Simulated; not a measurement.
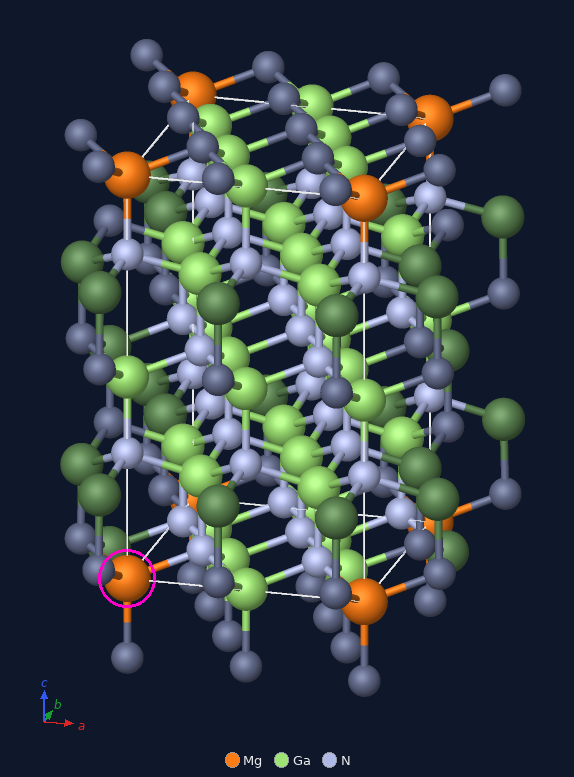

A ball-and-stick rendering, viewed slightly off an axis. Atoms at the boundary of the cell (the run's own, in a reduced setting) (the box) are drawn once for each face, edge or corner they touch. The bonded neighbours beyond the faces are included, in fainter colours.

Size of the cell: a = 6.36 Å, b = 8.41 Å, c = 10.33 Å, α = 90.00°, β = 90.00°, γ = 100.89°.

Bond cut-offs: Ga–N up to 2.44 Å, Mg–N up to 2.76 Å (cut-off distances).

The composition is MgGa23N24.

What is Ga bonded to?

Four N in a tetrahedral arrangement at about 1.9 to 2.0 Å.

What element is marked by the ring, and how is it coordinated?

It is the only magnesium atom in the cell, bonded to four N in a tetrahedral arrangement at about 2.0 Å.

How do the bonded atoms link up through the crystal?

The bonds build a three-dimensional framework.

The cell started as a structure as deposited in the Crystallography Open Database, repeated into a supercell with a point defect put in. The atoms were relaxed in a fixed cell with DFT, PBE, plane-wave PAW, scalar-relativistic.

At this level of theory the run's own cell isn't at rest (compressed, at 7 GPa), so its distances can differ from those at equilibrium, the more so the softer the solid.

The run behind this (48 atoms in its input) needed 4.8 min of wall time on 4 threads of AMD EPYC 7B13 (Zen 3), with a peak memory of 4.3 GiB. Command: `dft run input.yaml --threads 4 --pin off --max-ram 8192MiB --backend cpu --events-out ev --progress --plain --runs-dir out`. The host was shared with other jobs. The program was a development build.
